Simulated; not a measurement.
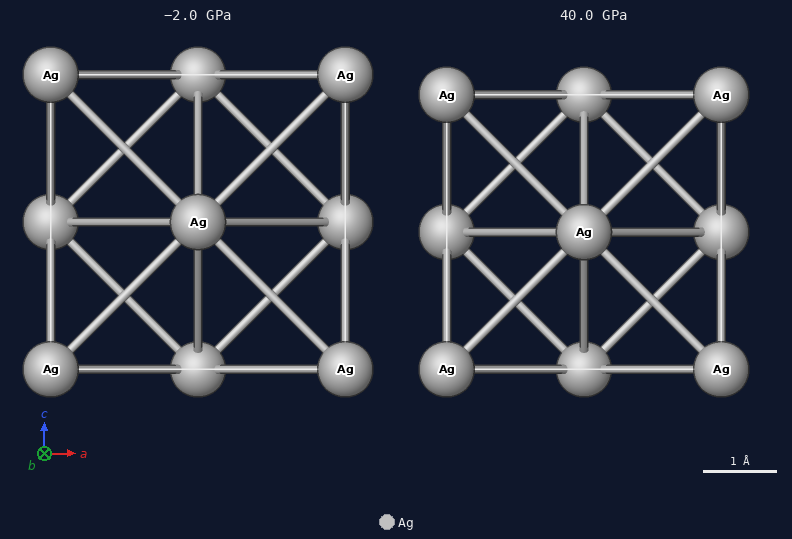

A crystal of Ag (set up in Fm-3m), relaxed (cell and atoms) at several target pressures. The picture shows the first and the last member. The picture is a ball-and-stick view of the conventional cell (4 times the calculation's cell), seen along the b axis. Lengths and directions refer to the drawn axes.

Computed with an electronic-structure code: DFT PBEsol, scalar-relativistic, plane waves, PAW. Set-up: plane-wave cutoff 420 eV; k-point mesh 18 × 18 × 18; occupations gaussian; smearing width 0.1 eV; no spin polarisation; cell and atoms relaxed; force threshold 0.008 eV/Å.

| pressure (GPa) | volume (Å³/atom) | a (Å) |
| --- | --- | --- |
| −2.0 | 16.957 | 4.078 |
| 0.0 | 16.662 | 4.054 |
| 2.0 | 16.399 | 4.033 |
| 5.0 | 16.049 | 4.004 |
| 10.0 | ? | ? |
| 20.0 | 14.788 | 3.896 |
| 40.0 | 13.721 | 3.800 |

> Estimate the missing row from the others, and compare with the calculation.

Murnaghan's form V = V₀(1 + B′P/B₀)^(−1/B′), with V₀ = 16.662 Å³ from the row at zero pressure, fits the other rows with B₀ = 122 GPa and B′ = 5.03 (largest miss 0.007 Å³). At 10.0 GPa it gives 16.662 × (1 + 5.03 × 10.0/122)^(−1/5.03) = 15.557 Å³ per atom. The calculation gives 15.556 Å³/atom (a = 3.963 Å). The estimate is 0.001 Å³/atom too high. From the first member to the last: Ag–Ag 2.884 → 2.687 Å.

The whole series:

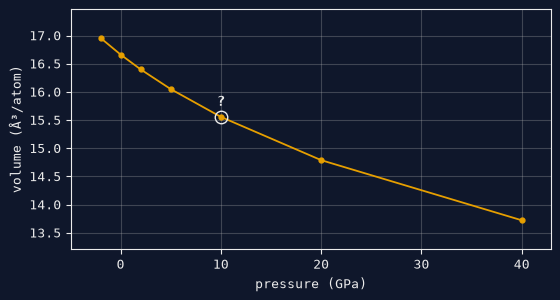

Whether another phase lies lower wasn't checked.

Run times: 7 of the runs behind this took 6.6 to 7.5 s of wall time each (median 7.2 s), on one thread of Arm Neoverse V2 or Intel Xeon 6975P-C (Granite Rapids). For example: PBEsol cell relaxation, 6.6 s. Launch command: `dft run input.yaml --threads 1 --pin off --max-ram 2560MiB --backend cpu --events-out ev --progress --plain --runs-dir out`. The hosts were shared, and the program was a development build.
